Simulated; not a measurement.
**Run report: Ti4Al4H, geometry relaxation (part 2 of 2)**

Continued. System: Ti4Al4H (slab, 9 atoms in the cell). Method: DFT PBEsol, scalar-relativistic, plane waves, PAW, no spin polarisation; cutoff 420 eV, 10×6×1 k-mesh, Gaussian smearing of 0.1 eV. The structure derives from an entry of the Crystallography Open Database. The input holds or restrains some coordinates. It belongs to a series of runs on one base structure; here: H put at a hollow Ti-Ti-Al site.

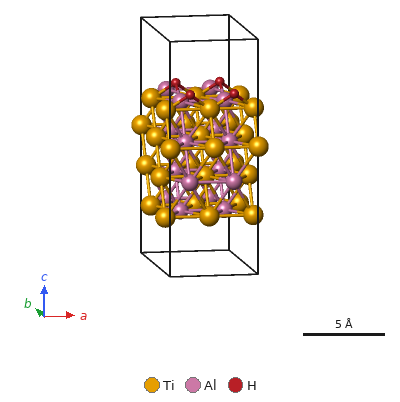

Fig. 1: The geometry at step 2 of the log (ball-and-stick view of the 2 × 2 repeat of the cell, with the vacuum cut short, seen slightly off an axis).

```
WARN: The input density's exchange-correlation potential varies sharply where the density is thin. Do not read a vacuum level from v_tot or v_xc, or from such a field of the output density. On a cell that repeats whose density bears no net charge and no dipole along the vacuum's axis use v_es (v_loc + v_h of the components); under efield.dipole_correction with no amplitude use v_es + v_field, which holds any external_charges[].barrier, or the levels of the report's work_function block, which leave it out; under a non-zero efield.amplitude the vacuum is tilted and has no level; on a cell that repeats and bears such a dipole with no correction it is tilted too, and efield.dipole_correction with no amplitude gives each side of its ramp a level where efield: is served; in a cell that repeats whose density bears a net charge (total_charge, or a fill off its count) it is curved and has none; of a slab under crystal.periodic whose density bears no net charge use v_es, which has a level on each side, short of where the two are joined; of another it falls or rises all the way out and has none; of a slab beside external_charges read slab_vacuum_level instead, which it has where they leave it neutral. The grid or the basis barely resolves most such structure, and the values can differ between equally converged runs; as a rule a tighter scf.convergence.dr2_threshold does not remove it. Where the density itself ripples (under the LDA too) a higher basis.ecutwfc lessens it. The files hold the spikes' plane waves up to the density's cutoff. Files: v_tot and the like, and their columns of v_z.tsv (output.write_potential); v_xc and the like, and their columns of v_comp_z.tsv (output.write_potential_components); where files of the output density stand in their place, no point of their own thin density is over the threshold below, and this is of outcome.potential() and, of a run that writes arrays (npy), the arrays of these names. Measured: with its Gaussian average of σ = 0.25 Å subtracted twice, the exchange-correlation potential is over 0.1 eV at 529 of the grid points where the equally averaged density (valence and model cores) is under 1e-3 e/Å³, and 0.164 eV at the most among them, at an averaged density of 4.0e-7 e/Å³. See output.write_potential in the manual, Limitations
SCF converged after 6 iterations
Free energy (F): -12010.444865 eV
Harris-Foulkes:  -12010.444865 eV  (|F-HF|=7.98e-8)
Internal energy: -12010.405608 eV  (E = F + TS)
E sigma→0 (E₀):  -12010.425236 eV
Entropy (-TS):   -0.039257 eV (-4.362 meV/atom)
Fermi energy:    1.286985 eV
Dipole field:    D = -0.009018 V/Å  (p = -0.017718 e·Å, saw-weighted, corrected)
Work function:   Φ+ = 4.5185 eV   Φ− = 4.2850 eV
Levels:          The Fermi level and band energies are counted from a zero that moves with the ramp; work functions are not
--- Per-component energies (eV) ---
  E_band       = -1239.401015
  E_kinetic    = 1196.234881
  E_local      = -48800.052756  (includes V_loc(G=0)·N_el)
  E_nonlocal   = 83.931050
  E_hartree    = 23796.895436
  E_xc         = -552.547269
  E_vxc        = -613.178897  (∫ρ·V_xc dr)
  E_paw        = -5911.665679  (= ΣΔE_a)
  E_vpaw       = -699.917853  (= ΣTr[D̂ρ^β])
  E_aug_tail   = -0.000670  (compensation charges beyond the density's cutoff)
  E_efield     = 0.000080  (sawtooth field / dipole correction)
  E_vefield    = -0.224791  (∫n·V_field dr)
  E_ewald      = 18176.165228
  E_core_change = 0.634093  (= ΣΔE_core)
  E_smearing   = -0.039257  (= −TS)
  E_closure    = 0.000000  (closes the sum)
  Σ components = -12010.444865   (vs F -12010.444865, Δ=0.00e0)
--- Forces (eV/Å), atoms counted from 1 ---
  atom   1  Ti     0.00000000     0.02483740     0.40460547
  atom   2  Al     0.00000000     0.10775774    -0.24134215
  atom   3  Ti     0.00000000    -0.08234953     0.01686037
  atom   4  Al     0.00000000    -0.05232911    -0.17953858
  atom   5  Ti     0.00000000     0.00137398     0.01171354
  atom   6  Al     0.00000000     0.00003399     0.00656391
  atom   7  Ti     0.00000000    -0.00370803     0.01124877
  atom   8  Al     0.00000000    -0.01662171    -0.01500929
  atom   9  H      0.00000000     0.02098166    -0.01507154
  max |Σ_I F_I| component: 3.05e-5 eV/Å
--- Band table (eV; the first three rows and the last of 24) ---
  k-point 0: bands = ["-55.3442", "-55.2103", "-54.9625", "-54.9254", "-31.8826", "-31.7523", "-31.7367", "-31.6307", "-31.4763", "-31.4464", "-31.3609", "-31.2949", "-31.2195", "-31.1124", "-31.0158", "-30.9817", "-7.5786", "-6.7547", "-5.5329", "-4.2154", "-2.6866", "-1.2347", "-1.1075", "-0.8988", "-0.5834", "0.0446", "0.3115", "0.4608", "0.5617", "0.9167", "0.9721", "1.0451", "1.4218", "2.5442", "2.5644", "2.9438", "3.1651", "3.3601", "3.4466", "3.4670"]
  k-point 1: bands = ["-55.3442", "-55.2103", "-54.9624", "-54.9255", "-31.8827", "-31.7528", "-31.7371", "-31.6315", "-31.4785", "-31.4442", "-31.3611", "-31.2949", "-31.2194", "-31.1123", "-31.0158", "-30.9818", "-7.4054", "-6.5989", "-5.4499", "-4.2704", "-2.9247", "-2.1966", "-1.3543", "-0.7871", "-0.2889", "0.0772", "0.2741", "0.4501", "0.5613", "0.7923", "1.0106", "1.1962", "1.5456", "2.3472", "2.5910", "3.1496", "3.1540", "3.3161", "3.4108", "3.4392"]
  k-point 2: bands = ["-55.3442", "-55.2103", "-54.9623", "-54.9256", "-31.8831", "-31.7540", "-31.7378", "-31.6332", "-31.4822", "-31.4407", "-31.3613", "-31.2949", "-31.2194", "-31.1120", "-31.0157", "-30.9819", "-6.9167", "-6.1927", "-5.4498", "-4.5458", "-3.3919", "-2.7976", "-2.0126", "-1.0337", "-0.3180", "-0.1919", "0.2049", "0.5807", "0.6710", "0.9334", "1.0240", "1.3602", "1.8000", "2.1766", "2.7559", "3.1322", "3.2298", "3.2554", "3.3512", "3.4243"]
  k-point 23: bands = ["-55.2802", "-55.1439", "-54.8960", "-54.8608", "-31.8229", "-31.8001", "-31.7485", "-31.6870", "-31.6701", "-31.5638", "-31.5365", "-31.4920", "-31.4164", "-31.3767", "-31.2990", "-31.0607", "-3.9880", "-3.2892", "-2.4906", "-1.8962", "-1.7898", "-1.5413", "-1.3499", "-0.8041", "-0.1732", "-0.0732", "0.0819", "0.7054", "0.8494", "1.1371", "1.4617", "1.5688", "1.6144", "1.7079", "1.7650", "2.4094", "2.4859", "2.5461", "2.8235", "3.0949"]
--- Relaxed structure (3 steps of the walk, 3 accepted, 0 SCFs on fresh bases) ---
  F+E_penalty+E_count = -12010.44486501 eV   max|allowed force component| = 2.098e-2 eV/Å
  atoms:
    - { symbol: Ti, position: [0.0, 0.3238601685, 0.3282463420999999] }
    - { symbol: Al, position: [0.5, 0.8238601685, 0.3282463420999999] }
    - { symbol: Ti, position: [0.0, 0.6477203369, 0.41700396959999997] }
    - { symbol: Al, position: [0.5, 0.1477203369, 0.41700396959999997] }
    - { symbol: Ti, position: [0.0, 0.9658371871514864, 0.5057310473907476] }
    - { symbol: Al, position: [0.5, 0.46721979325761703, 0.5056442492883056] }
    - { symbol: Ti, position: [0.0, 0.28561394558122766, 0.5915138715630921] }
    - { symbol: Al, position: [0.5, 0.7797586676923648, 0.5967331171385342] }
    - { symbol: H, position: [0.5, 0.12544777583132574, 0.6328675655905776] }
```

Trajectory as extended XYZ (Å, eV, eV/Å), 3 frames, from step=1 to step=3
```
9
Lattice="2.7952 0.0000 0.0000 0.0000 4.9117 0.0000 0.0000 0.0000 25.8952" Properties=species:S:1:pos:R:3:forces:R:3 step=1 energy=-12010.43372
Ti    0.0000    1.5907    8.5000    0.0000   0.0260   0.4028
Al    1.3976    4.0465    8.5000    0.0000   0.1026  -0.2445
Ti    0.0000    3.1814   10.7984    0.0000  -0.0601   0.0426
Al    1.3976    0.7256   10.7984    0.0000  -0.0151  -0.2055
Ti    0.0000    4.7715   13.0841    0.0000  -0.0844   0.0692
Al    1.3976    2.3148   13.1054    0.0000  -0.0117  -0.0467
Ti    0.0000    1.3983   15.3201    0.0000   0.1339  -0.0787
Al    1.3976    3.8448   15.4530    0.0000  -0.2129  -0.1192
H     1.3976    0.5766   16.3330    0.0000   0.1218   0.1799
9
Lattice="2.7952 0.0000 0.0000 0.0000 4.9117 0.0000 0.0000 0.0000 25.8952" Properties=species:S:1:pos:R:3:forces:R:3 step=2 energy=-12010.44348
Ti    0.0000    1.5907    8.5000    0.0000   0.0238   0.4062
Al    1.3976    4.0465    8.5000    0.0000   0.1077  -0.2409
Ti    0.0000    3.1814   10.7984    0.0000  -0.0862   0.0115
Al    1.3976    0.7256   10.7984    0.0000  -0.0547  -0.1770
Ti    0.0000    4.7411   13.0977    0.0000   0.0157  -0.0269
Al    1.3976    2.2926   13.0927    0.0000   0.0016  -0.0053
Ti    0.0000    1.4050   15.3150    0.0000  -0.0332   0.0061
Al    1.3976    3.8309   15.4442    0.0000  -0.0501  -0.0043
H     1.3976    0.5911   16.3684    0.0000   0.0753   0.0306
9
Lattice="2.7952 0.0000 0.0000 0.0000 4.9117 0.0000 0.0000 0.0000 25.8952" Properties=species:S:1:pos:R:3:forces:R:3 step=3 energy=-12010.44486
Ti    0.0000    1.5907    8.5000    0.0000   0.0248   0.4046
Al    1.3976    4.0465    8.5000    0.0000   0.1078  -0.2413
Ti    0.0000    3.1814   10.7984    0.0000  -0.0824   0.0169
Al    1.3976    0.7256   10.7984    0.0000  -0.0523  -0.1795
Ti    0.0000    4.7439   13.0960    0.0000   0.0014   0.0117
Al    1.3976    2.2948   13.0938    0.0000   0.0000   0.0066
Ti    0.0000    1.4028   15.3174    0.0000  -0.0037   0.0112
Al    1.3976    3.8299   15.4525    0.0000  -0.0166  -0.0150
H     1.3976    0.6162   16.3882    0.0000   0.0210  -0.0151
```

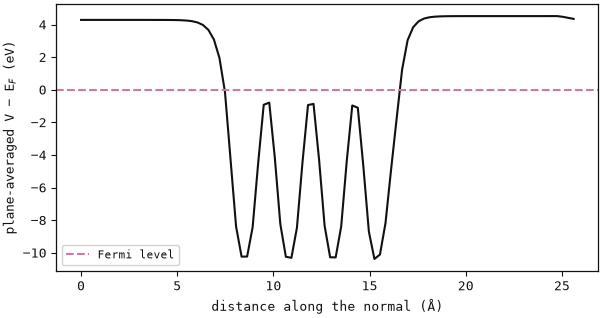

Fig. 2: Plane average of the electrostatic potential energy of an electron across the cell, from the Fermi level. The vacuum level lies 4.52 eV above the Fermi level on the upper side and 4.28 eV on the lower.

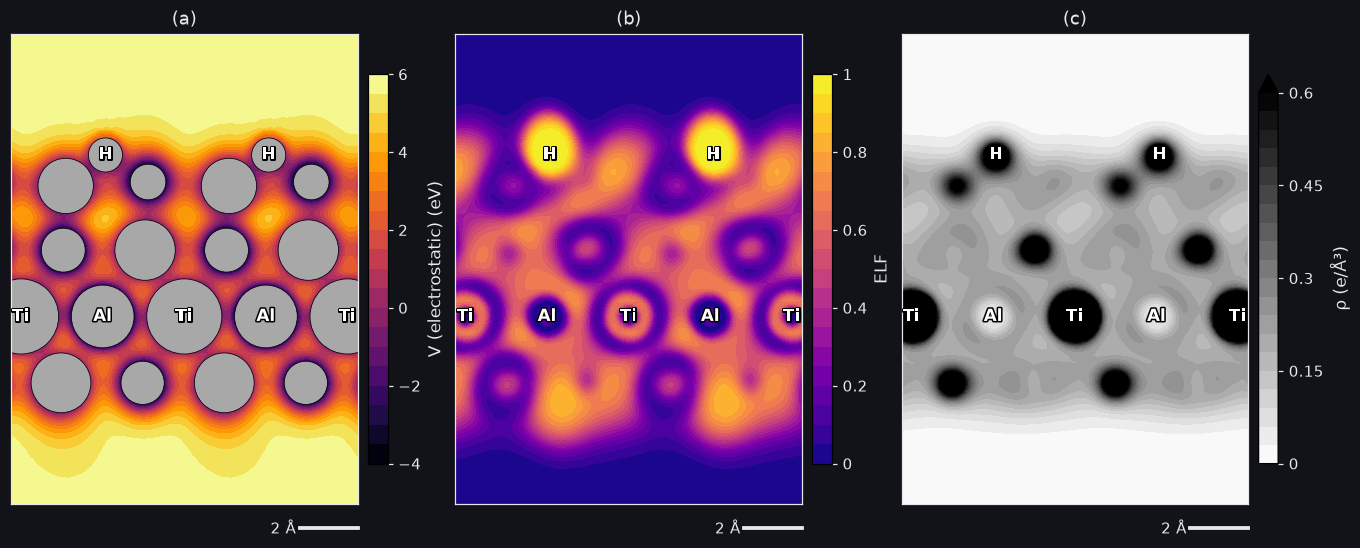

Fig. 3: (a) electrostatic potential energy of an electron; (b) ELF; (c) valence electron density on the (110) plane of the calculation cell, a cut from vacuum to vacuum. Grey discs, where drawn, cover atomic cores. Atoms in the plane: Ti, Al and H. Ti–Al (2.83 Å): ρ is about 0.21 e/Å³ halfway; the ELF is about 0.35 at the midpoint (no localised pair between them). The density dies away to nearly zero in the vacuum. The strong features right at Ti lie inside the PAW spheres (semicore, d or f shells) and say nothing about bonding. The fields are those of the smooth PAW valence density.

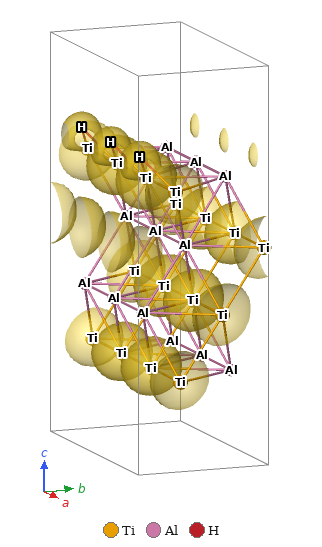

Fig. 4: Isosurface of the valence charge density (pseudo) at 0.3 e/Å³ (yellow), seen slightly off an axis. Sticks mark near contacts. At this value the density is joined into chains; it holds about 65 % of the electrons treated as valence (semicore included). It is pinched off along the Al–H (1.94 Å), Ti–Ti (2.72 Å) and Ti–Al (2.77 Å) contacts. On the grid the lowest density along these lines, outside the cores, is 0.37 e/Å³ (Ti–H, 1.93 Å), 0.25 e/Å³ (Al–H, 1.94 Å), 0.25 e/Å³ (Ti–Ti, 2.72 Å) and 0.22 e/Å³ (Ti–Al, 2.77 Å).

The run was set up as follows.

The input
```yaml
crystal:
  lattice:
    - [2.7951585985, 0.0, 0.0]
    - [0.0, 4.9116531041, 0.0]
    - [0.0, 0.0, 25.895185751]
  atoms:
    - { symbol: Ti, position: [0.0, 0.3238601685, 0.3282463421] }
    - { symbol: Al, position: [0.5, 0.8238601685, 0.3282463421] }
    - { symbol: Ti, position: [0.0, 0.6477203369, 0.4170039696] }
    - { symbol: Al, position: [0.5, 0.1477203369, 0.4170039696] }
    - { symbol: Ti, position: [0.0, 0.9714622164, 0.5052707184] }
    - { symbol: Al, position: [0.5, 0.4712922267, 0.5060950249] }
    - { symbol: Ti, position: [0.0, 0.2846919189, 0.5916210053] }
    - { symbol: Al, position: [0.5, 0.7827906297, 0.596752324] }
    - { symbol: H, position: [0.5, 0.1173914892, 0.6307354747] }
basis:
  ecutwfc: 420
kpoints:
  mp_grid: { grid: [10, 6, 1] }
hamiltonian:
  xc: pbesol
scf:
  occupations: { method: gaussian, width: 0.1 }
output:
  forces: true
  eigenvalues: true
  write_density: true
  write_potential: true
  elf: true
  volumetric_format: npy
relax:
  adjacent_minimum: "off"
  f_tol: 0.03
  max_steps: 70
  constraints: [{ sites: [0, 1, 2, 3] }]
efield:
  axis: 3
  dipole_correction: true
  ramp_width: 0.04
```

Launched with:
```bash
dft run input.yaml --threads 1 --pin off --max-ram 2560MiB --backend cpu --events-out ev --progress --plain --runs-dir out
```

Results in brief

| quantity | value |
| --- | --- |
| outcome | converged under the restraints of the input |
| electrons treated | 61 |
| free energy | −12010.4449 eV |
| work function, top face | 4.52 eV |
| work function, bottom face | 4.28 eV |
| Fermi energy | 1.287 eV |
| gap on the k-point mesh | none (metallic) |
| final volume | 355.51 Å³ |
| work function (upper face) | 4.52 eV |
| largest force (length of the vector) at the end, held atoms and coordinates included | 0.405 eV/Å |
| hardware | 1 thread of Intel Xeon (Granite Rapids), 64 GiB of memory available, shared host |
| wall time | 51 s |
| peak memory | 0.68 GiB |

Warnings of the run: the exchange-correlation potential is rough where the density is thin.
